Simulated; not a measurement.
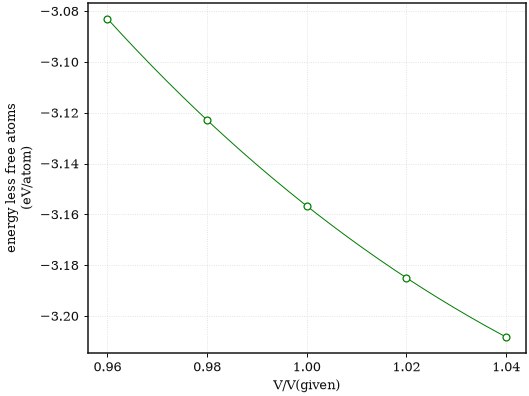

Plotted: energy less free atoms against V/V(given).

Method: periodic Kohn-Sham DFT of a crystal at fixed atoms, scaled to the stated factor times the given cell; pressure positive in compression, energy less spherical unpolarised free atoms. Level: PBE.

For which of these solids was it computed?
A. InSb, Pmm2 (No. 25), 25.1 Å³/atom
B. AgI, Fm-3m (No. 225), 27.9 Å³/atom
C. Os, Fm-3m (No. 225), 14.7 Å³/atom
D. RbBr, Fm-3m (No. 225), 40.3 Å³/atom

Answer. A, InSb: energy less free atoms from −3.2083 eV/atom to −3.0830 eV/atom. The others give: AgI, energy less free atoms from −2.2901 eV/atom to −2.2575 eV/atom; RbBr, energy less free atoms from −3.0382 eV/atom to −3.0178 eV/atom; Os, energy less free atoms from −10.8597 eV/atom to −10.7911 eV/atom, V0 14.34 Å³/atom, B0 393 GPa.

For AgI, limits of the calculation: no spin-orbit coupling on heavy atoms.

For InSb, limits of the calculation: no spin-orbit coupling on heavy atoms; the volumes run don't bracket the minimum of the energy, so any equilibrium value is extrapolated; the atomic fractions, and in a volume scan the shape, are frozen while scaling, which makes layered, chain and framework solids too stiff.

For Os, limits of the calculation: no spin-orbit coupling on heavy atoms.

For RbBr, limits of the calculation: the volumes run don't bracket the minimum of the energy, so any equilibrium value is extrapolated.

Timing: 20 timed runs behind this took 3.2 s to 1.8 min of wall time each (median 16 s), on one thread of Arm Neoverse V1 (where recorded). Some hosts were shared, so the times are rough. The program was a development build.
